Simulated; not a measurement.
## Single-point calculation of Hf₈Si₈O₃₁ (charge +2) (part 3 of 3)

Continued. System: Hf₈Si₈O₃₁ (defect cell, 47 atoms in the cell, total charge +2). Method: DFT PBE, scalar-relativistic, plane waves, PAW, spin-polarised; cutoff 420 eV, 2×2×1 k-mesh, Gaussian smearing of 0.05 eV, collinear spins. The structure derives from an entry of the Crystallography Open Database.

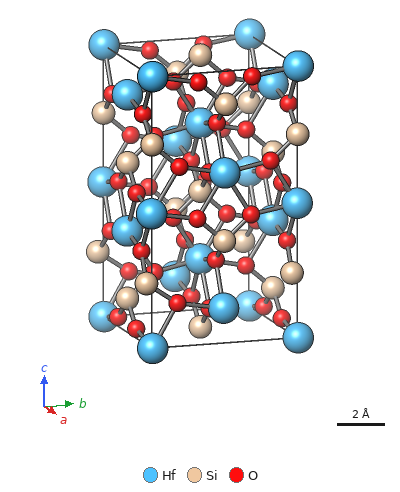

*The input geometry (ball-and-stick view of the cell of the calculation, seen slightly off an axis). An atom can appear more than once, as a periodic image.*

Output, continued:
```
  k-point 2 ↑: bands = ["-51.0566", "-50.6635", "-50.3170", "-50.2921", "-50.2239", "-50.2035", "-50.0986", "-50.0713", "-19.9304", "-19.7414", "-19.6976", "-19.5225", "-19.3851", "-19.3671", "-19.1530", "-19.1076", "-19.0933", "-19.0715", "-19.0591", "-19.0054", "-19.0027", "-18.9679", "-18.9513", "-18.9453", "-18.9438", "-18.9429", "-18.8991", "-18.8952", "-18.7876", "-18.7844", "-18.7799", "-18.7739", "-8.8722", "-8.8198", "-8.5014", "-8.3535", "-8.3302", "-8.2844", "-8.2331", "-8.2151",
      "-7.7477", "-7.6864", "-7.4943", "-7.4150", "-7.2943", "-7.2797", "-7.2451", "-7.1848", "-7.1334", "-7.1252", "-7.0623", "-7.0231", "-6.9932", "-6.9043", "-6.8836", "-6.7970", "-6.7879", "-6.7799", "-6.6906", "-6.6536", "-6.6098", "-6.5903", "-6.4907", "-1.0159", "-1.0061", "-0.9961", "-0.9524", "-0.9496", "-0.9021", "-0.8953", "-0.5943", "-0.5847", "-0.5784", "-0.5446", "-0.5424", "-0.5174", "-0.5052", "-0.2271", "-0.2096", "-0.2065",
      "-0.2037", "-0.2028", "-0.1979", "-0.1950", "-0.1926", "-0.1856", "-0.1793", "-0.1772", "-0.1761", "-0.1744", "-0.1664", "-0.1308", "-0.1210", "-0.1167", "-0.1135", "-0.1079", "-0.1055", "-0.1038", "-0.1014", "-0.0975", "-0.0946", "-0.0896", "-0.0833", "-0.0818", "-0.0754", "-0.0043", "0.0001", "0.0114", "0.0122", "0.0139", "0.0204", "0.0231", "0.0248", "0.0356", "0.0395", "0.0473", "0.0502", "0.0559", "0.0592", "2.9455",
      "2.9500", "3.1054", "3.1263", "3.3526", "3.9198", "3.9342", "4.0480", "4.6419", "4.6721", "4.8009", "4.8102", "4.8378", "4.8650", "4.8849", "4.9322", "5.0851", "5.0988", "5.2114", "5.2210", "5.4461", "5.5559", "5.5728", "5.6041", "5.6630", "5.7989", "5.8011", "5.8574", "5.8976", "5.9186", "6.2042", "6.3128", "6.5031", "6.5209", "6.5423", "6.6145", "6.6629", "6.6980", "6.7003", "6.8864", "6.9164",
      "6.9821", "7.1240", "7.1953", "7.2157", "7.2744", "7.2771", "7.3244", "7.3846", "7.3945", "7.5170", "7.5647", "7.5787", "7.6601", "7.6776", "7.7666", "7.7882", "7.9410", "7.9560", "8.0181", "8.0376", "8.1512", "8.1541", "8.2188", "8.3027", "8.3891", "8.3996", "8.5446", "8.6147", "8.6219", "8.6790", "8.7879", "8.8346", "8.8503", "8.8569", "8.9114", "8.9156", "8.9809", "8.9859", "9.0038", "9.0044",
      "9.1076", "9.2120", "9.2366", "9.2429", "9.2621", "9.2911", "9.3221", "9.4426", "9.6477", "9.6800", "9.7626", "9.7774", "9.8411", "14.2596", "14.6216", "15.2501", "15.5200", "15.8143", "15.8742", "15.9251", "16.0309", "16.0604", "16.0615", "16.1124", "16.1505", "16.2553", "16.5162", "16.6484", "16.7084", "16.7316", "16.7897", "16.8592", "16.9154", "16.9366", "17.0923", "17.1510", "17.3281", "17.3591", "17.4666", "17.4846",
      "17.6594", "17.6899", "17.8140", "17.8349", "18.0111", "18.0915", "18.1301", "18.1792", "18.2944", "18.4180", "18.5456", "18.6253", "18.7118", "19.1439", "19.1906", "19.3230", "19.3895", "19.6253", "19.6937", "19.7717"]
  k-point 3 ↓: bands = ["-51.0419", "-50.6564", "-50.3168", "-50.2923", "-50.2237", "-50.2030", "-50.0987", "-50.0712", "-19.8805", "-19.7366", "-19.6888", "-19.4965", "-19.3837", "-19.3637", "-19.1227", "-19.1053", "-19.1036", "-19.0969", "-19.0259", "-18.9910", "-18.9862", "-18.9849", "-18.9735", "-18.9582", "-18.9499", "-18.9343", "-18.8819", "-18.8747", "-18.8304", "-18.8015", "-18.7731", "-18.7714", "-8.6498", "-8.5153", "-8.4246", "-8.3772", "-8.3213", "-8.1479", "-8.1237", "-8.0917",
      "-7.6198", "-7.5603", "-7.5563", "-7.5230", "-7.2933", "-7.2701", "-7.1882", "-7.1302", "-7.0795", "-7.0595", "-7.0519", "-7.0284", "-7.0162", "-6.9978", "-6.9175", "-6.8689", "-6.8522", "-6.8333", "-6.8229", "-6.8128", "-6.8105", "-6.7794", "-6.7316", "-1.0057", "-0.9989", "-0.9906", "-0.9506", "-0.9477", "-0.8984", "-0.8917", "-0.5945", "-0.5773", "-0.5753", "-0.5529", "-0.5415", "-0.5158", "-0.5079", "-0.2267", "-0.2180", "-0.2117",
      "-0.2055", "-0.2001", "-0.1990", "-0.1966", "-0.1934", "-0.1865", "-0.1860", "-0.1782", "-0.1735", "-0.1711", "-0.1690", "-0.1306", "-0.1268", "-0.1186", "-0.1123", "-0.1069", "-0.1055", "-0.1049", "-0.1036", "-0.1015", "-0.1008", "-0.0865", "-0.0833", "-0.0833", "-0.0815", "-0.0036", "-0.0013", "0.0046", "0.0117", "0.0159", "0.0194", "0.0206", "0.0264", "0.0287", "0.0413", "0.0481", "0.0504", "0.0526", "0.0564", "3.1560",
      "3.8022", "3.8699", "3.9094", "4.0364", "4.0671", "4.0793", "4.1072", "4.8914", "4.9628", "4.9925", "4.9970", "5.0175", "5.0576", "5.0888", "5.1285", "5.1537", "5.1900", "5.1969", "5.3618", "5.4301", "5.5217", "5.5462", "5.5998", "5.6560", "5.6681", "5.6740", "5.6804", "5.7362", "5.7967", "5.8127", "6.1281", "6.1697", "6.2107", "6.2329", "6.2405", "6.5758", "6.6491", "6.6683", "6.6870", "6.8919",
      "7.0042", "7.0981", "7.1291", "7.2046", "7.2285", "7.2329", "7.2708", "7.3624", "7.4321", "7.4849", "7.5105", "7.5286", "7.5565", "7.5829", "7.7581", "7.8542", "7.8949", "7.9226", "8.0402", "8.0843", "8.1629", "8.1646", "8.2180", "8.3006", "8.3451", "8.4070", "8.4867", "8.6592", "8.6961", "8.7140", "8.7197", "8.7439", "8.8149", "8.8237", "8.8636", "8.8936", "8.9782", "8.9808", "9.0151", "9.0372",
      "9.0804", "9.0885", "9.0978", "9.1318", "9.2125", "9.3332", "9.3389", "9.4452", "9.4817", "9.5368", "9.5491", "9.5830", "10.8050", "14.6455", "14.8058", "15.0435", "15.1351", "15.4901", "15.5621", "15.5907", "15.6654", "15.7058", "15.7527", "15.9095", "16.4090", "16.5002", "16.5392", "16.6067", "16.6596", "16.7010", "16.7211", "16.7509", "16.8801", "16.8989", "17.1005", "17.2142", "17.2957", "17.3173", "17.6442", "17.6648",
      "17.9290", "18.0372", "18.2296", "18.2446", "18.2971", "18.3584", "18.4085", "18.5307", "19.0730", "19.0766", "19.0922", "19.1420", "19.1497", "19.2159", "19.2740", "19.4509", "19.4566", "19.5021", "19.5693", "19.6297"]
--- Löwdin populations: 47 sites ---
  site symbol       q [e]    m [muB]
     0     Hf     24.4682     0.0812
     1     Hf     24.4391     0.0014
     2     Hf     24.4272     0.0003
     3     Hf     24.4305     0.0013
     4     Hf     24.5011     0.0445
     5     Hf     24.4238     0.0037
     6     Hf     24.4432    -0.0006
     7     Hf     24.4316    -0.0004
     8     Si      2.3228    -0.0007
     9     Si      2.3112    -0.0003
    10     Si      2.3044     0.0001
    11     Si      2.2992     0.0011
    12     Si      2.7067     0.3394
    13     Si      2.3096    -0.0004
    14     Si      2.3083     0.0001
    15     Si      2.3073    -0.0005
    16      O      6.6910     0.0069
    17      O      6.6840     0.0004
    18      O      6.6936     0.0059
    19      O      6.6953     0.0099
    20      O      6.6848     0.0150
    21      O      6.6845     0.0014
    22      O      6.6864     0.0043
    23      O      6.6257     0.0599
    24      O      6.6873     0.0022
    25      O      6.6883     0.0024
    26      O      6.6897     0.0026
    27      O      6.6953     0.0100
    28      O      6.6844     0.0014
    29      O      6.6849     0.0150
    30      O      6.6864     0.0043
    31      O      6.6998     0.0035
    32      O      6.6949     0.0044
    33      O      6.6785     0.0043
    34      O      6.6896     0.0146
    35      O      6.6455     0.0680
    36      O      6.6985     0.0005
    37      O      6.6817     0.0029
    38      O      6.6824     0.0041
    39      O      6.6956     0.0130
    40      O      6.7049    -0.0002
    41      O      6.6769     0.0053
    42      O      6.6757     0.0006
    43      O      6.6985     0.0005
    44      O      6.6455     0.0680
    45      O      6.6823     0.0040
    46      O      6.6818     0.0029
  spilling = 0.005595 (of n_electrons = 424.000000)
--- Bader charges: 47 sites ---
  site symbol  charge [e]  shift [e]    m [muB]
     0     Hf      2.6729     0.0042     0.0517
     1     Hf      2.7432     0.0045     0.0005
     2     Hf      2.7540     0.0046     0.0004
     3     Hf      2.7512     0.0046     0.0011
     4     Hf      2.6840     0.0047     0.0273
     5     Hf      2.7560     0.0045     0.0006
     6     Hf      2.7479     0.0047    -0.0001
     7     Hf      2.7502     0.0045     0.0000
     8     Si      3.2611     0.0113     0.0001
     9     Si      3.2621     0.0110    -0.0002
    10     Si      3.2595     0.0113     0.0003
    11     Si      3.2581     0.0111     0.0007
    12     Si      2.3767     0.0090     0.3873
    13     Si      3.2613     0.0113    -0.0001
    14     Si      3.2609     0.0113     0.0001
    15     Si      3.2600     0.0113    -0.0001
    16      O     -1.4575     0.0017     0.0070
    17      O     -1.4465     0.0017     0.0001
    18      O     -1.4609     0.0017     0.0057
    19      O     -1.4687     0.0017     0.0135
    20      O     -1.4652     0.0015     0.0186
    21      O     -1.4487     0.0017     0.0018
    22      O     -1.4535     0.0018     0.0041
    23      O     -1.4261     0.0016     0.0692
    24      O     -1.4499     0.0017     0.0020
    25      O     -1.4547     0.0017     0.0023
    26      O     -1.4579     0.0017     0.0024
    27      O     -1.4686     0.0017     0.0135
    28      O     -1.4487     0.0017     0.0018
    29      O     -1.4652     0.0015     0.0186
    30      O     -1.4535     0.0018     0.0041
    31      O     -1.4729     0.0017     0.0032
    32      O     -1.4683     0.0016     0.0038
    33      O     -1.4419     0.0017     0.0040
    34      O     -1.4713     0.0013     0.0246
    35      O     -1.4066     0.0019     0.0662
    36      O     -1.4681     0.0016     0.0017
    37      O     -1.4483     0.0016     0.0021
    38      O     -1.4480     0.0017     0.0039
    39      O     -1.4652     0.0014     0.0139
    40      O     -1.4840     0.0016     0.0006
    41      O     -1.4492     0.0015     0.0034
    42      O     -1.4386     0.0017     0.0006
    43      O     -1.4681     0.0016     0.0017
    44      O     -1.4067     0.0019     0.0662
    45      O     -1.4479     0.0017     0.0039
    46      O     -1.4483     0.0016     0.0021
  estimated error of the sums over rays = 5.4e-4 e
```

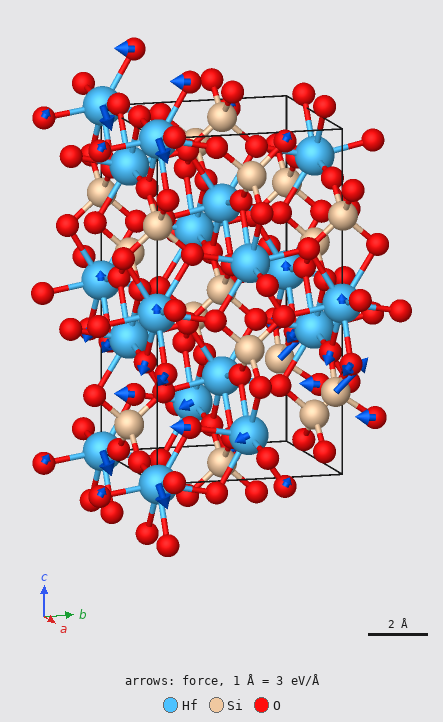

*Forces on the atoms as blue arrows (ball-and-stick view of the cell of the calculation, seen slightly off an axis; bonded neighbours outside the cell are drawn too); the smallest are left out.*

The largest act on Si13 (4.87 eV/Å); Hf5 (2.83 eV/Å); O24 (2.17 eV/Å); Hf1 (1.67 eV/Å), among others. Atoms are counted from 1 in the order of the input and aren't labelled in the picture. 

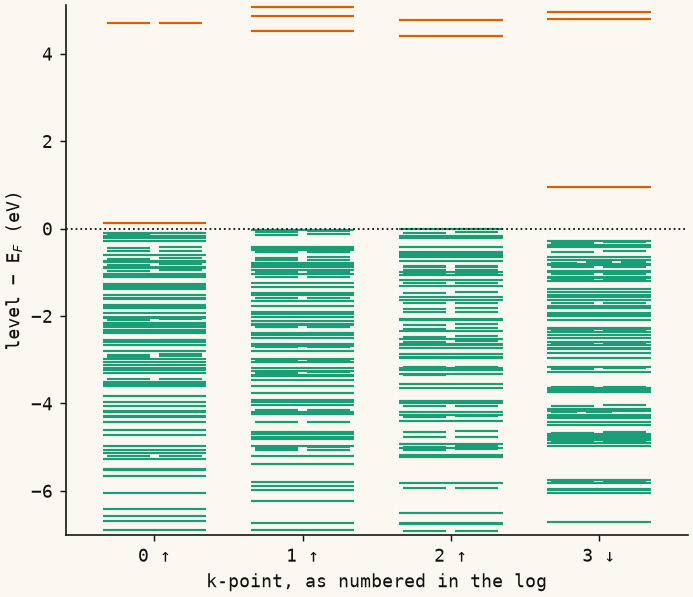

*Kohn–Sham levels near the Fermi level (dotted) at the few k-points that the log prints; levels within 0.02 eV of each other stand side by side.*

The system is metallic on the full mesh.

Results in brief:

| quantity | value |
| --- | --- |
| outcome | converged |
| electrons treated | 424 |
| free energy | −148537.0992 eV |
| Fermi energy | 9.858 eV |
| gap on the k-point mesh | none (metallic) |
| net moment of the cell | 0.84 μB |
| integrated absolute moment | 0.89 μB |
| largest force (length of the vector) | 4.868 eV/Å |
| wall time | 3.2 min (CPU time 13 min) |
| peak memory | 2.8 GiB |

Notes:

The cell is charged and computed with a neutralising background, so its energy and pressure depend on the cell and aren't those of a real crystal. Spin–orbit coupling is left out, which matters for Hf. The k-point mesh may be coarse for a cell of this size, so the results may not be converged.

Hardware used: 4 threads of Arm Neoverse V2. The host was shared, and the program was a development build.
